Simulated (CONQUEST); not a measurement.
**Run report: Br, molecular dynamics (part 1 of 2)**

The run: molecular dynamics of Br (2 atoms in the cell). Method and program: Kohn-Sham DFT of a periodic cell, OLYP, PseudoDojo NC PBE, no spin polarisation (CONQUEST 1.3).

The structure derives from a Materials Project entry. It belongs to a series of runs on one base structure; here: edges of the box strained at random at fixed volume.

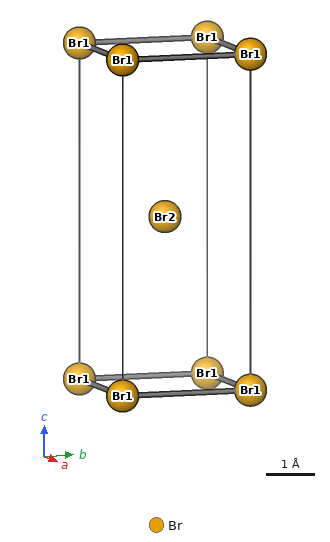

Fig. 1: The starting structure (ball-and-stick view of the cell of the calculation, seen slightly off an axis; atoms are numbered from 1 in the order of the input). Near neighbours in the crystal (not all of them lie inside the picture): Br has 4 Br at 2.84 to 2.85 Å.

### The input
```
IO.Title Br
IO.Coordinates coords.dat
IO.FractionalAtomicCoords T
IO.Iprint 2
IO.Iprint_init 1
General.NumberOfSpecies 1
General.PseudopotentialType hamann
General.FunctionalType -110131
General.DifferentFunctional T
AtomMove.TypeOfRun md
Grid.GridCutoff 120
DM.SolutionMethod diagon
Diag.MPMesh T
Diag.GammaCentred T
Diag.MPMeshX 6
Diag.MPMeshY 6
Diag.MPMeshZ 3
Diag.kT 0.00367493
minE.SCTolerance 1e-5
SC.MaxIters 100
IO.AtomChargeOutput T
AtomMove.NumSteps 10
AtomMove.WriteExtXYZ T
AtomMove.OutputFreq 1
AtomMove.WriteXSF F
AtomMove.IonTemperature 600
AtomMove.Timestep 1
MD.Ensemble nve
General.RNGSeed 376
%block ChemicalSpeciesLabel
1 79.900 Br
%endblock
```

Hardware: 1 thread of Intel Xeon (Granite Rapids), 192 GiB of memory available, shared host.

Run as:
```bash
Conquest
```

### Output
```
Simulation cell dimensions:     5.3619 a0 x     5.3916 a0 x    13.5377 a0

      Atomic coordinates (a0)
         Atom         X         Y         Z  Species
            1    0.0000    0.0000    0.0000        1
            2    2.6809    2.6958    6.7688        1

         Monkhorst-Pack mesh:   6 x   6 x   3 gamma-centred
        This calculation includes non-local pseudopotentials,
         with a maximum core radius of      5.96702732

    Job title: Br
    Job to be run: NVE MD run for    10 steps
      Initial ion temperature:   600.000K

    Ground state search:
      Support functions represented with PAO basis
      1:1 PAO to SF mapping
      Non-spin-polarised electrons
      Solving for the K matrix using diagonalisation
      Using Fermi-Dirac smearing

    Integration grid size:     32 x   32 x   72

    Integration grid spacing:  0.168 a0 x 0.168 a0 x 0.188 a0

    Number of species:  1
    --------------------------------------------------------
    |   #  mass (au)  Charge (e)  SF Rad (a0)  NSF  Label  |
    --------------------------------------------------------
    |   1     79.900       7.000        6.205   13  Br     |
    --------------------------------------------------------
          SCF tolerance:                 0.00001000
          SCF iterations:               100

    LibXC version:  6. 2. 2
    Using the GGA functional Handy & Cohen OPTX 01
    Using the GGA functional Lee, Yang & Parr

           radial cut-off to be used is taken to be max PAO cut-off radius for this species:    5.967027

           greatest ang. mom. for making density from PAOs:  2
    Minimum blocs/proc is     1152. Maximum blocs/proc is     1152
    set_atom_dens: In set_atomic_density, electrons :      14.000000000000
 matrix_size & matrix_size_padH =           26          26

    Screened ion int: energy:     -22.598448420983 Ha

    md_run: starting MD run with     10 steps
    init_md: MD ensemble is nve
    init_vel: initial kinetic energy is     600.000 K
    init_thermo: starting
    init_thermo: Thermostat type: none
    init_thermo: Extended system: F
    init_baro:Barostat type:   none
    init_baro:Extended system: F
      PulayMixSC: Starting Pulay mixing, A_up =  0.500 A_dn =  0.500
      PulayMixSC: Spin non-polarised calculation.
          Harris-Foulkes Energy            :       -31.457479840025101 Ha
          Free Energy (E-TS)               :       -31.459887616557541 Ha
      PulayMixSC: Pulay iteration     1 residual:              0.36228E-02
          Harris-Foulkes Energy            :       -31.452502732504957 Ha
          Free Energy (E-TS)               :       -31.454972320225227 Ha
      PulayMixSC: Pulay iteration     2 residual:              0.15644E-02
          Harris-Foulkes Energy            :       -31.451241112279046 Ha
          Free Energy (E-TS)               :       -31.453893328511576 Ha
      PulayMixSC: Pulay iteration     3 residual:              0.11482E-03
          Harris-Foulkes Energy            :       -31.451260419793552 Ha
          Free Energy (E-TS)               :       -31.453890560426785 Ha
      PulayMixSC: Pulay iteration     4 residual:              0.53516E-04
          Harris-Foulkes Energy            :       -31.451248056032032 Ha
          Free Energy (E-TS)               :       -31.453889442346931 Ha
      PulayMixSC: Pulay iteration     5 residual:              0.24695E-04
          Harris-Foulkes Energy            :       -31.451251741249127 Ha
          Free Energy (E-TS)               :       -31.453889239737855 Ha
      PulayMixSC: Pulay iteration     6 residual:              0.35687E-05
      PulayMixSC: Reached SCF tolerance of  0.35687E-05 after      6 iterations
      | Number of electrons      =        14.000020
      | GS Energy as E-(1/2)TS   =       -31.452570490493493 Ha
      | Free Energy as E-TS      =       -31.453889239737855 Ha
      |* Harris-Foulkes energy   =       -31.451251741249127 Ha
      |* DFT total energy        =       -31.451251734317758 Ha

      force: Maximum force :        0.00000000(Ha/a0) on atom         1 in z direction
      force: Force Residual:        0.00000000 Ha/a0
      force: Total stress:         -6.39404795    -5.92788261    -4.13186189 GPa
      force: Average pressure:      5.48459748 GPa

      get_E_and_F: Change in energy during last step of electronic optimisation: -0.36852E-05

    MD step:      0 KE:         0.00570018 Ha IntEnergy:         -31.45125174 Ha TotalEnergy:         -31.44555156 Ha
    Ionic temperature       :    600.00000000 K
    write_md_data: starting

    md_run: iteration     1
    integrate_pt: first call
    update_pos_and_box: starting

    Screened ion int: energy:     -22.598448263620 Ha

      PulayMixSC: Starting Pulay mixing, A_up =  0.500 A_dn =  0.500
      PulayMixSC: Spin non-polarised calculation.
          Harris-Foulkes Energy            :       -31.451251267813330 Ha
          Free Energy (E-TS)               :       -31.453889431832156 Ha
      PulayMixSC: Pulay iteration     1 residual:              0.24063E-05
      PulayMixSC: reached SCF residual of  0.24063E-05 after      1 iterations
      | Number of electrons      =        14.000000
      | GS Energy as E-(1/2)TS   =       -31.452570349822743 Ha
      | Free Energy as E-TS      =       -31.453889431832156 Ha
      |* Harris-Foulkes energy   =       -31.451251267813330 Ha
      |* DFT total energy        =       -31.451251236941737 Ha

      force: Maximum force :        0.00012125(Ha/a0) on atom         2 in z direction
      force: Force Residual:        0.00015823 Ha/a0
      force: Total stress:         -6.41710029    -5.97444191    -4.07243448 GPa
      force: Average pressure:      5.48799222 GPa

      get_E_and_F: Change in energy during last step of electronic optimisation: -0.31451E+02
    integrate_pt: second call

    MD step:      1 KE:         0.00570129 Ha IntEnergy:         -31.45125127 Ha TotalEnergy:         -31.44554997 Ha
    Ionic temperature       :    600.11742578 K
    Maximum force:               0.00012125 Ha/a0
    Force Residual:              0.00015823 Ha/a0
    Energy change:               0.00000047 Ha
    Conserved quantity H'   :    -31.44554997 Ha
    Components of conserved quantity
    Kinetic energy          :      0.00570129 Ha
    Potential energy        :    -31.45125127 Ha

      Simulation cell dimensions:     5.3619 a0 x     5.3916 a0 x    13.5377 a0

      Atomic coordinates (a0)
         Atom         X         Y         Z  Species
            1    0.0063    0.0024    0.0046        1
            2    2.6747    2.6934    6.7642        1
    get_T_and_KE: KE:     0.005701 Ha
    get_T_and_KE: T:    600.117426 K
    get_P_and_stress:  P:     5.773726 GPa
    get_P_and_stress: PV:     0.000000 Ha
    write_md_data: starting

    md_run: iteration     2
    integrate_pt: first call
    update_pos_and_box: starting

    Screened ion int: energy:     -22.598447791244 Ha

      PulayMixSC: Starting Pulay mixing, A_up =  0.500 A_dn =  0.500
      PulayMixSC: Spin non-polarised calculation.
          Harris-Foulkes Energy            :       -31.451251250108406 Ha
          Free Energy (E-TS)               :       -31.453889234127576 Ha
      PulayMixSC: Pulay iteration     1 residual:              0.36851E-05
      PulayMixSC: reached SCF residual of  0.36851E-05 after      1 iterations
      | Number of electrons      =        14.000000
      | GS Energy as E-(1/2)TS   =       -31.452570242117993 Ha
      | Free Energy as E-TS      =       -31.453889234127576 Ha
      |* Harris-Foulkes energy   =       -31.451251250108406 Ha
      |* DFT total energy        =       -31.451251220856534 Ha

      force: Maximum force :        0.00059721(Ha/a0) on atom         2 in z direction
      force: Force Residual:        0.00060632 Ha/a0
      force: Total stress:         -6.46820437    -5.94704999    -4.09067245 GPa
      force: Average pressure:      5.50197560 GPa

      get_E_and_F: Change in energy during last step of electronic optimisation: -0.31451E+02
    integrate_pt: second call

    MD step:      2 KE:         0.00570018 Ha IntEnergy:         -31.45125125 Ha TotalEnergy:         -31.44555107 Ha
    Ionic temperature       :    600.00034706 K
    Maximum force:               0.00059721 Ha/a0
    Force Residual:              0.00060632 Ha/a0
    Energy change:               0.00000002 Ha
    Conserved quantity H'   :    -31.44555107 Ha
    Components of conserved quantity
    Kinetic energy          :      0.00570018 Ha
    Potential energy        :    -31.45125125 Ha

      Simulation cell dimensions:     5.3619 a0 x     5.3916 a0 x    13.5377 a0

      Atomic coordinates (a0)
         Atom         X         Y         Z  Species
            1    0.0126    0.0049    0.0093        1
            2    2.6684    2.6909    6.7596        1
    get_T_and_KE: KE:     0.005700 Ha
    get_T_and_KE: T:    600.000347 K
    get_P_and_stress:  P:     5.787654 GPa
    get_P_and_stress: PV:     0.000000 Ha
    write_md_data: starting

    md_run: iteration     3
    integrate_pt: first call
    update_pos_and_box: starting

    Screened ion int: energy:     -22.598447004688 Ha

      PulayMixSC: Starting Pulay mixing, A_up =  0.500 A_dn =  0.500
      PulayMixSC: Spin non-polarised calculation.
          Harris-Foulkes Energy            :       -31.451249788946637 Ha
          Free Energy (E-TS)               :       -31.453887832509643 Ha
      PulayMixSC: Pulay iteration     1 residual:              0.73722E-05
      PulayMixSC: reached SCF residual of  0.73722E-05 after      1 iterations
      | Number of electrons      =        14.000000
      | GS Energy as E-(1/2)TS   =       -31.452568810728142 Ha
      | Free Energy as E-TS      =       -31.453887832509643 Ha
      |* Harris-Foulkes energy   =       -31.451249788946637 Ha
      |* DFT total energy        =       -31.451249524251640 Ha

      force: Maximum force :        0.00066172(Ha/a0) on atom         2 in z direction
      force: Force Residual:        0.00066483 Ha/a0
      force: Total stress:         -6.38489167    -5.94204433    -4.08830380 GPa
      force: Average pressure:      5.47174660 GPa

      get_E_and_F: Change in energy during last step of electronic optimisation: -0.31451E+02
    integrate_pt: second call

    MD step:      3 KE:         0.00570116 Ha IntEnergy:         -31.45124979 Ha TotalEnergy:         -31.44554863 Ha
    Ionic temperature       :    600.10326927 K
    Maximum force:               0.00066172 Ha/a0
    Force Residual:              0.00066483 Ha/a0
    Energy change:               0.00000146 Ha
    Conserved quantity H'   :    -31.44554863 Ha
    Components of conserved quantity
    Kinetic energy          :      0.00570116 Ha
    Potential energy        :    -31.45124979 Ha

      Simulation cell dimensions:     5.3619 a0 x     5.3916 a0 x    13.5377 a0

      Atomic coordinates (a0)
         Atom         X         Y         Z  Species
            1    0.0189    0.0073    0.0139        1
            2    2.6621    2.6885    6.7550        1
    get_T_and_KE: KE:     0.005701 Ha
    get_T_and_KE: T:    600.103269 K
    get_P_and_stress:  P:     5.757474 GPa
    get_P_and_stress: PV:     0.000000 Ha
    write_md_data: starting

    md_run: iteration     4
    integrate_pt: first call
    update_pos_and_box: starting

    Screened ion int: energy:     -22.598445901263 Ha

      PulayMixSC: Starting Pulay mixing, A_up =  0.500 A_dn =  0.500
      PulayMixSC: Spin non-polarised calculation.
          Harris-Foulkes Energy            :       -31.451247767146921 Ha
          Free Energy (E-TS)               :       -31.453885818097451 Ha
      PulayMixSC: Pulay iteration     1 residual:              0.14356E-04
          Harris-Foulkes Energy            :       -31.451247125446898 Ha
          Free Energy (E-TS)               :       -31.453885166627863 Ha
      PulayMixSC: Pulay iteration     2 residual:              0.72467E-05
      PulayMixSC: Reached SCF tolerance of  0.72467E-05 after      2 iterations
      | Number of electrons      =        14.000011
      | GS Energy as E-(1/2)TS   =       -31.452566146037380 Ha
      | Free Energy as E-TS      =       -31.453885166627863 Ha
      |* Harris-Foulkes energy   =       -31.451247125446898 Ha
      |* DFT total energy        =       -31.451246875174942 Ha

      force: Maximum force :        0.00048656(Ha/a0) on atom         2 in z direction
      force: Force Residual:        0.00049177 Ha/a0
      force: Total stress:         -6.33463455    -5.92826144    -4.08654692 GPa
      force: Average pressure:      5.44981431 GPa

      get_E_and_F: Change in energy during last step of electronic optimisation:  0.64170E-06
    integrate_pt: second call

    MD step:      4 KE:         0.00570685 Ha IntEnergy:         -31.45124713 Ha TotalEnergy:         -31.44554028 Ha
    Ionic temperature       :    600.70193748 K
    Maximum force:               0.00048656 Ha/a0
    Force Residual:              0.00049177 Ha/a0
    Energy change:               0.00000266 Ha
    Conserved quantity H'   :    -31.44554028 Ha
    Components of conserved quantity
    Kinetic energy          :      0.00570685 Ha
    Potential energy        :    -31.45124713 Ha

      Simulation cell dimensions:     5.3619 a0 x     5.3916 a0 x    13.5377 a0

      Atomic coordinates (a0)
         Atom         X         Y         Z  Species
            1    0.0252    0.0097    0.0185        1
            2    2.6558    2.6861    6.7503        1
    get_T_and_KE: KE:     0.005707 Ha
    get_T_and_KE: T:    600.701937 K
    get_P_and_stress:  P:     5.735826 GPa
    get_P_and_stress: PV:     0.000000 Ha
    write_md_data: starting

    md_run: iteration     5
    integrate_pt: first call
    update_pos_and_box: starting

    Screened ion int: energy:     -22.598444479456 Ha

      PulayMixSC: Starting Pulay mixing, A_up =  0.500 A_dn =  0.500
      PulayMixSC: Spin non-polarised calculation.
          Harris-Foulkes Energy            :       -31.451246582109128 Ha
          Free Energy (E-TS)               :       -31.453884345591735 Ha
      PulayMixSC: Pulay iteration     1 residual:              0.56600E-04
          Harris-Foulkes Energy            :       -31.451317942168217 Ha
          Free Energy (E-TS)               :       -31.453939500675638 Ha
      PulayMixSC: Pulay iteration     2 residual:              0.40307E-03
          Harris-Foulkes Energy            :       -31.451245350074139 Ha
          Free Energy (E-TS)               :       -31.453883392746413 Ha
      PulayMixSC: Pulay iteration     3 residual:              0.45098E-05
      PulayMixSC: Reached SCF tolerance of  0.45098E-05 after      3 iterations
      | Number of electrons      =        14.000010
      | GS Energy as E-(1/2)TS   =       -31.452564371410276 Ha
      | Free Energy as E-TS      =       -31.453883392746413 Ha
      |* Harris-Foulkes energy   =       -31.451245350074139 Ha
      |* DFT total energy        =       -31.451245249455052 Ha

      force: Maximum force :        0.00012415(Ha/a0) on atom         1 in z direction
      force: Force Residual:        0.00017153 Ha/a0
      force: Total stress:         -6.28892863    -5.94075284    -4.08891108 GPa
      force: Average pressure:      5.43953085 GPa

      get_E_and_F: Change in energy during last step of electronic optimisation:  0.72592E-04
    integrate_pt: second call

    MD step:      5 KE:         0.00571022 Ha IntEnergy:         -31.45124535 Ha TotalEnergy:         -31.44553513 Ha
    Ionic temperature       :    601.05723350 K
    Maximum force:               0.00012415 Ha/a0
    Force Residual:              0.00017153 Ha/a0
    Energy change:               0.00000178 Ha
    Conserved quantity H'   :    -31.44553513 Ha
    Components of conserved quantity
    Kinetic energy          :      0.00571022 Ha
    Potential energy        :    -31.45124535 Ha

      Simulation cell dimensions:     5.3619 a0 x     5.3916 a0 x    13.5377 a0

      Atomic coordinates (a0)
         Atom         X         Y         Z  Species
            1    0.0314    0.0121    0.0232        1
            2    2.6495    2.6836    6.7457        1
    get_T_and_KE: KE:     0.005710 Ha
    get_T_and_KE: T:    601.057234 K
    get_P_and_stress:  P:     5.725712 GPa
    get_P_and_stress: PV:     0.000000 Ha
    write_md_data: starting

    md_run: iteration     6
    integrate_pt: first call
    update_pos_and_box: starting

    Screened ion int: energy:     -22.598442738733 Ha

      PulayMixSC: Starting Pulay mixing, A_up =  0.500 A_dn =  0.500
      PulayMixSC: Spin non-polarised calculation.
          Harris-Foulkes Energy            :       -31.451243216453239 Ha
          Free Energy (E-TS)               :       -31.453881181935785 Ha
      PulayMixSC: Pulay iteration     1 residual:              0.34763E-04
          Harris-Foulkes Energy            :       -31.451270377558050 Ha
          Free Energy (E-TS)               :       -31.453902083268837 Ha
      PulayMixSC: Pulay iteration     2 residual:              0.24857E-03
          Harris-Foulkes Energy            :       -31.451242709801278 Ha
          Free Energy (E-TS)               :       -31.453880769659801 Ha
      PulayMixSC: Pulay iteration     3 residual:              0.24011E-05
      PulayMixSC: Reached SCF tolerance of  0.24011E-05 after      3 iterations
      | Number of electrons      =        14.000011
      | GS Energy as E-(1/2)TS   =       -31.452561739730537 Ha
      | Free Energy as E-TS      =       -31.453880769659801 Ha
      |* Harris-Foulkes energy   =       -31.451242709801278 Ha
      |* DFT total energy        =       -31.451242678422926 Ha

      force: Maximum force :        0.00017448(Ha/a0) on atom         1 in z direction
      force: Force Residual:        0.00026277 Ha/a0
      force: Total stress:         -6.24171442    -5.94101111    -4.08559128 GPa
      force: Average pressure:      5.42277227 GPa

      get_E_and_F: Change in energy during last step of electronic optimisation:  0.27668E-04
    integrate_pt: second call
```
